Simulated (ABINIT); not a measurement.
# Run report: ZnS, dielectric calculation (part 3 of 3)

The same run, continued: ZnS (P1, 4 atoms in the cell); Kohn-Sham DFT of a periodic cell, LDA, HGH LDA, no spin polarisation (ABINIT 10.8.3); cutoff 761.92 eV, 6×6×4 k-mesh, fixed occupations. The structure derives from an entry of the Crystallography Open Database.

Geometry of the input (Å; fractional positions):
```
3.8110  0.0000  0.0000
-1.9055  3.3004  0.0000
0.0000  0.0000  6.2340
Zn 0.6674  0.3422  0.4979
Zn 0.3292  0.6649  0.0020
S  0.6681  0.3351  0.8874
S  0.3399  0.6726  0.3863
```

The program's output, continued
```
--------------------------------------------------------------------------------

 ==>  initialize data related to q vector <==

 The list of irreducible perturbations for this q vector is:
    1)    idir= 1    ipert=   6
    2)    idir= 2    ipert=   6
    3)    idir= 3    ipert=   6

================================================================================

--------------------------------------------------------------------------------
 Perturbation wavevector (in red.coord.)   0.000000  0.000000  0.000000
 Perturbation : homogeneous electric field along direction   1
 The set of symmetries contains only one element for this perturbation.
 symkpt : not enough symmetry to change the number of k points.

--------------------------------------------------------------------------------

--------------------------------------------------------------------------------

 Initialisation of the first-order wave-functions :
  ireadwf=   0

--- !BeginCycle
iteration_state: {dtset: 3, }
solver: {iscf: 7, nstep: 80, nline: 4, wfoptalg: 0, }
tolerances: {tolvrs: 1.00E-08, }
...

     iter   2DEtotal(Ha)        deltaE(Ha) residm    vres2
-ETOT  1  -173.61810985740     -1.736E+02 1.622E+01 3.611E+04
 ETOT  2  -187.73501865088     -1.412E+01 2.348E-01 2.262E+03
 ETOT  3  -189.07147865602     -1.336E+00 5.469E-03 4.018E+01
 ETOT  4  -189.08643602622     -1.496E-02 5.610E-05 4.294E-01
 ETOT  5  -189.08652476409     -8.874E-05 2.258E-06 5.902E-02
 ETOT  6  -189.08654328042     -1.852E-05 2.949E-08 2.064E-03
 ETOT  7  -189.08654411479     -8.344E-07 4.941E-09 7.376E-05
 ETOT  8  -189.08654413201     -1.721E-08 7.657E-11 3.282E-06
 ETOT  9  -189.08654413337     -1.365E-09 3.243E-12 1.863E-07
 ETOT 10  -189.08654413339     -2.200E-11 1.721E-13 1.964E-08
 ETOT 11  -189.08654413340     -1.648E-12 1.020E-14 2.715E-09

 At SCF step   11       vres2   =  2.71E-09 < tolvrs=  1.00E-08 =>converged.
-open ddk wf file :runo_DS2_1WF13
-open ddk wf file :runo_DS2_1WF14
-open ddk wf file :runo_DS2_1WF15
================================================================================

 ----iterations are completed or convergence reached----

 Mean square residual over all n,k,spin=   25.675E-16; max=  10.199E-15

 2DEtotal=   -0.1890865441E+03 Ha. Also 2DEtotal=   -0.514530698633E+04 eV
    (  non-var. 2DEtotal :   -1.8908654556E+02 Ha)

--------------------------------------------------------------------------------
 Perturbation wavevector (in red.coord.)   0.000000  0.000000  0.000000
 Perturbation : homogeneous electric field along direction   2
 The set of symmetries contains only one element for this perturbation.
 symkpt : not enough symmetry to change the number of k points.

--------------------------------------------------------------------------------

--------------------------------------------------------------------------------

 Initialisation of the first-order wave-functions :
  ireadwf=   0

--- !BeginCycle
iteration_state: {dtset: 3, }
solver: {iscf: 7, nstep: 80, nline: 4, wfoptalg: 0, }
tolerances: {tolvrs: 1.00E-08, }
...

     iter   2DEtotal(Ha)        deltaE(Ha) residm    vres2
-ETOT  1  -174.01738637408     -1.740E+02 2.414E+01 3.559E+04
 ETOT  2  -187.92994373946     -1.391E+01 3.120E-01 2.208E+03
 ETOT  3  -189.23635258095     -1.306E+00 7.094E-03 3.952E+01
 ETOT  4  -189.25113307537     -1.478E-02 6.724E-05 3.796E-01
 ETOT  5  -189.25121441642     -8.134E-05 2.547E-06 2.582E-02
 ETOT  6  -189.25122196369     -7.547E-06 2.426E-08 2.093E-03
 ETOT  7  -189.25122270485     -7.412E-07 3.849E-09 5.066E-05
 ETOT  8  -189.25122271364     -8.787E-09 3.761E-11 4.047E-06
 ETOT  9  -189.25122271432     -6.841E-10 3.493E-12 5.069E-07
 ETOT 10  -189.25122271437     -5.105E-11 7.383E-14 1.878E-08
 ETOT 11  -189.25122271437     -1.307E-12 6.852E-15 9.259E-10

 At SCF step   11       vres2   =  9.26E-10 < tolvrs=  1.00E-08 =>converged.
-open ddk wf file :runo_DS2_1WF13
-open ddk wf file :runo_DS2_1WF14
-open ddk wf file :runo_DS2_1WF15
================================================================================

 ----iterations are completed or convergence reached----

 Mean square residual over all n,k,spin=   18.964E-16; max=  68.524E-16

 2DEtotal=   -0.1892512227E+03 Ha. Also 2DEtotal=   -0.514978811881E+04 eV
    (  non-var. 2DEtotal :   -1.8925122396E+02 Ha)

--------------------------------------------------------------------------------
 Perturbation wavevector (in red.coord.)   0.000000  0.000000  0.000000
 Perturbation : homogeneous electric field along direction   3
 The set of symmetries contains only one element for this perturbation.
 symkpt : not enough symmetry to change the number of k points.

--------------------------------------------------------------------------------

--------------------------------------------------------------------------------

 Initialisation of the first-order wave-functions :
  ireadwf=   0

--- !BeginCycle
iteration_state: {dtset: 3, }
solver: {iscf: 7, nstep: 80, nline: 4, wfoptalg: 0, }
tolerances: {tolvrs: 1.00E-08, }
...

     iter   2DEtotal(Ha)        deltaE(Ha) residm    vres2
-ETOT  1  -48.910010720490     -4.891E+01 9.126E+00 9.290E+03
 ETOT  2  -52.585331994756     -3.675E+00 1.132E-01 5.822E+02
 ETOT  3  -52.934724549103     -3.494E-01 2.653E-03 9.494E+00
 ETOT  4  -52.938423499703     -3.699E-03 1.718E-05 9.467E-02
 ETOT  5  -52.938450449206     -2.695E-05 3.564E-07 2.212E-02
 ETOT  6  -52.938456168456     -5.719E-06 1.265E-08 3.767E-04
 ETOT  7  -52.938456328236     -1.598E-07 2.161E-09 5.934E-05
 ETOT  8  -52.938456338691     -1.046E-08 4.106E-11 2.474E-06
 ETOT  9  -52.938456339186     -4.947E-10 2.500E-12 2.591E-07
 ETOT 10  -52.938456339216     -2.999E-11 5.430E-14 1.419E-08
 ETOT 11  -52.938456339219     -2.871E-12 1.391E-14 6.256E-10

 At SCF step   11       vres2   =  6.26E-10 < tolvrs=  1.00E-08 =>converged.
-open ddk wf file :runo_DS2_1WF13
-open ddk wf file :runo_DS2_1WF14
-open ddk wf file :runo_DS2_1WF15
================================================================================

 ----iterations are completed or convergence reached----

 Mean square residual over all n,k,spin=   17.397E-16; max=  13.910E-15

 2DEtotal=   -0.5293845634E+02 Ha. Also 2DEtotal=   -0.144052878271E+04 eV
    (  non-var. 2DEtotal :   -5.2938456996E+01 Ha)
================================================================================

 ---- first-order wavefunction calculations are completed ----

 ==> Compute Derivative Database <==
 The violation of the charge neutrality conditions
 by the effective charges is as follows :
    atom        electric field
 displacement     direction
       1               1       -0.107755        0.000000
       1               2       -0.000134        0.000000
       1               3        0.000062        0.000000
       2               1       -0.000134        0.000000
       2               2       -0.107534        0.000000
       2               3       -0.000001        0.000000
       3               1        0.000078        0.000000
       3               2        0.000003        0.000000
       3               3       -0.009455        0.000000

 Effective charge tensors after
 imposition of the charge neutrality (if requested by user),
 and eventual restriction to some part :
   atom    displacement
         1         1    1.997282E+00   -8.065203E-03    2.090198E-03
         1         2   -8.088816E-03    1.990234E+00   -4.661595E-03
         1         3    3.943481E-03   -2.444130E-03    2.055862E+00
         2         1    1.994148E+00    4.832655E-03    9.144866E-03
         2         2    4.827445E-03    1.986193E+00    5.334795E-03
         2         3    5.953719E-03    2.785925E-03    2.020236E+00
         3         1   -1.998509E+00   -3.787362E-03   -4.214509E-03
         3         2   -3.807548E-03   -1.990747E+00    1.239162E-02
         3         3   -4.988884E-03    3.400006E-03   -2.050433E+00
         4         1   -1.992921E+00    7.019910E-03   -7.020556E-03
         4         2    7.068919E-03   -1.985680E+00   -1.306482E-02
         4         3   -4.908316E-03   -3.741802E-03   -2.025666E+00
 Now, the imaginary part of the dynamical matrix is zeroed

  Dielectric tensor, in cartesian coordinates,
     j1       j2             matrix element
  dir pert dir pert     real part    imaginary part

   1    6   1    6         5.4205602518        -0.0000000000
   1    6   2    6         0.0024011858        -0.0000000000
   1    6   3    6        -0.0022013647        -0.0000000000

   2    6   1    6         0.0024011810        -0.0000000000
   2    6   2    6         5.4284708563        -0.0000000000
   2    6   3    6        -0.0002562369        -0.0000000000

   3    6   1    6        -0.0022013644        -0.0000000000
   3    6   2    6        -0.0002562364        -0.0000000000
   3    6   3    6         5.4195780471        -0.0000000000

  Effective charges, in cartesian coordinates,
  (from electric field response)
   if specified in the inputs, charge neutrality has been imposed
     j1       j2             matrix element
  dir pert dir pert     real part    imaginary part

   1    1   1    6         1.9972817483         0.0000000000
   2    1   1    6        -0.0080888158         0.0000000000
   3    1   1    6         0.0039434805         0.0000000000
   1    2   1    6         1.9941478929         0.0000000000
   2    2   1    6         0.0048274452         0.0000000000
   3    2   1    6         0.0059537192         0.0000000000
   1    3   1    6        -1.9985087684         0.0000000000
   2    3   1    6        -0.0038075480         0.0000000000
   3    3   1    6        -0.0049888838         0.0000000000
   1    4   1    6        -1.9929208728         0.0000000000
   2    4   1    6         0.0070689185         0.0000000000
   3    4   1    6        -0.0049083159         0.0000000000

   1    1   2    6        -0.0080652032         0.0000000000
   2    1   2    6         1.9902344716         0.0000000000
   3    1   2    6        -0.0024441296         0.0000000000
   1    2   2    6         0.0048326550         0.0000000000
   2    2   2    6         1.9861932817         0.0000000000
   3    2   2    6         0.0027859248         0.0000000000
   1    3   2    6        -0.0037873620         0.0000000000
   2    3   2    6        -1.9907474897         0.0000000000
   3    3   2    6         0.0034000065         0.0000000000
   1    4   2    6         0.0070199102         0.0000000000
   2    4   2    6        -1.9856802636         0.0000000000
   3    4   2    6        -0.0037418017         0.0000000000

   1    1   3    6         0.0020901985         0.0000000000
   2    1   3    6        -0.0046615951         0.0000000000
   3    1   3    6         2.0558623020         0.0000000000
   1    2   3    6         0.0091448663         0.0000000000
   2    2   3    6         0.0053347955         0.0000000000
   3    2   3    6         2.0202362582         0.0000000000
   1    3   3    6        -0.0042145091         0.0000000000
   2    3   3    6         0.0123916164         0.0000000000
   3    3   3    6        -2.0504325384         0.0000000000
   1    4   3    6        -0.0070205556         0.0000000000
   2    4   3    6        -0.0130648168         0.0000000000
   3    4   3    6        -2.0256660217         0.0000000000

== END DATASET(S) ==============================================================
================================================================================

 -outvars: echo values of variables after computation  --------
            acell      1.0000000000E+00  1.0000000000E+00  1.0000000000E+00 Bohr
           etotal1    -2.2888523410E+01
           etotal2    -4.4331809178E+00
           etotal3    -5.2938456339E+01
            fcart1     2.5420206843E-03 -1.1380084741E-03  5.8334078511E-03
                       1.5827755765E-03  1.1899417299E-03  3.1297810115E-03
                      -1.3281449677E-03 -4.2769352743E-04 -4.4730618066E-03
                      -2.7966512932E-03  3.7576027161E-04 -4.4901270560E-03
            fcart3     0.0000000000E+00  0.0000000000E+00  0.0000000000E+00
                       0.0000000000E+00  0.0000000000E+00  0.0000000000E+00
                       0.0000000000E+00  0.0000000000E+00  0.0000000000E+00
                       0.0000000000E+00  0.0000000000E+00  0.0000000000E+00
            rprim      7.2017462609E+00  0.0000000000E+00  0.0000000000E+00
                      -3.6008731305E+00  6.2368952135E+00  0.0000000000E+00
                       0.0000000000E+00  0.0000000000E+00  1.1780552661E+01
           strten1     5.4046009395E-04  5.3922023040E-04  5.1691470492E-04
                       1.8284912357E-07 -1.7108185469E-06  1.7828460431E-06
           strten3     0.0000000000E+00  0.0000000000E+00  0.0000000000E+00
                       0.0000000000E+00  0.0000000000E+00  0.0000000000E+00
           xangst      1.8914869517E+00  1.1295036988E+00  3.1037340459E+00
                      -1.2322868509E-02  2.1943884194E+00  1.2305915992E-02
                       1.9076360642E+00  1.1061268040E+00  5.5320765322E+00
                       1.3818685973E-02  2.2197059627E+00  2.4081941984E+00
             xred      6.6743800000E-01  3.4223000000E-01  4.9787200000E-01
                       3.2920700000E-01  6.6488100000E-01  1.9740000000E-03
                       6.6813400000E-01  3.3514700000E-01  8.8740400000E-01
                       3.3990200000E-01  6.7255200000E-01  3.8630000000E-01
 Calculation completed.
```

File anaddb.abo
```
.Version 10.8.3 of ANADDB
================================================================================

 -outvars_anaddb: echo values of input variables ----------------------

 Flags :
     dieflag         2
 Miscellaneous information :
         asr         1

================================================================================

 read the DDB information and perform some checks

  ==== Info on the Cryst% object ====
 Real(R)+Recip(G) space primitive vectors, cartesian coordinates (Bohr,Bohr^-1):
 R(1)=  7.2017463  0.0000000  0.0000000  G(1)=  0.1388552  0.0801681  0.0000000
 R(2)= -3.6008731  6.2368952  0.0000000  G(2)=  0.0000000  0.1603362  0.0000000
 R(3)=  0.0000000  0.0000000 11.7805527  G(3)=  0.0000000  0.0000000  0.0848857
 Unit cell volume ucvol=  5.2914163E+02 bohr^3
 Angles (23,13,12)=  9.00000000E+01  9.00000000E+01  1.20000000E+02 degrees
 Time-reversal symmetry is present
 Reduced atomic positions [iatom, xred, symbol]:
    1)    0.6674380  0.3422300  0.4978720  Zn
    2)    0.3292070  0.6648810  0.0019740  Zn
    3)    0.6681340  0.3351470  0.8874040   S
    4)    0.3399020  0.6725520  0.3863000   S

 DDB file with 3 blocks has been read.

================================================================================

 Dielectric Tensor and Effective Charges

 anaddb : Zero the imaginary part of the Dynamical Matrix at Gamma,
   and impose the ASR on the effective charges

 The violation of the charge neutrality conditions
 by the effective charges is as follows :
    atom        electric field
 displacement     direction
       1               1       -0.107755        0.000000
       1               2       -0.000134        0.000000
       1               3        0.000062        0.000000
       2               1       -0.000134        0.000000
       2               2       -0.107534        0.000000
       2               3       -0.000001        0.000000
       3               1        0.000078        0.000000
       3               2        0.000003        0.000000
       3               3       -0.009455        0.000000

 Effective charge tensors after
 imposition of the charge neutrality (if requested by user),
 and eventual restriction to some part :
   atom    displacement
         1         1    1.997282E+00   -8.065203E-03    2.090198E-03
         1         2   -8.088816E-03    1.990234E+00   -4.661595E-03
         1         3    3.943481E-03   -2.444130E-03    2.055862E+00
         2         1    1.994148E+00    4.832655E-03    9.144866E-03
         2         2    4.827445E-03    1.986193E+00    5.334795E-03
         2         3    5.953719E-03    2.785925E-03    2.020236E+00
         3         1   -1.998509E+00   -3.787362E-03   -4.214509E-03
         3         2   -3.807548E-03   -1.990747E+00    1.239162E-02
         3         3   -4.988884E-03    3.400006E-03   -2.050433E+00
         4         1   -1.992921E+00    7.019910E-03   -7.020556E-03
         4         2    7.068919E-03   -1.985680E+00   -1.306482E-02
         4         3   -4.908316E-03   -3.741802E-03   -2.025666E+00
 Now, the imaginary part of the dynamical matrix is zeroed

================================================================================

 anaddb : the run completed successfully.
```

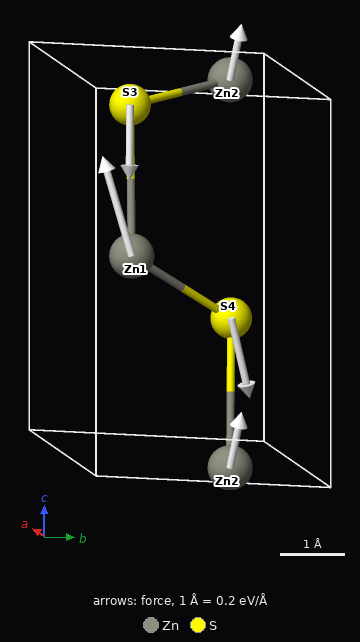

**Figure 1.** Forces on the atoms as white arrows (ball-and-stick view of the cell of the calculation, seen at an oblique angle; atoms are numbered from 1 in the order of the input). The largest act on Zn1 (0.33 eV/Å); S4 (0.27 eV/Å); S3 (0.24 eV/Å); Zn2 (0.19 eV/Å). The geometry is not a stationary point of this energy.

The ABINIT run behind this (4 atoms in its input) took 6.5 min (wall time) on one thread of Arm Neoverse V2. The host was shared, so the time is rough.
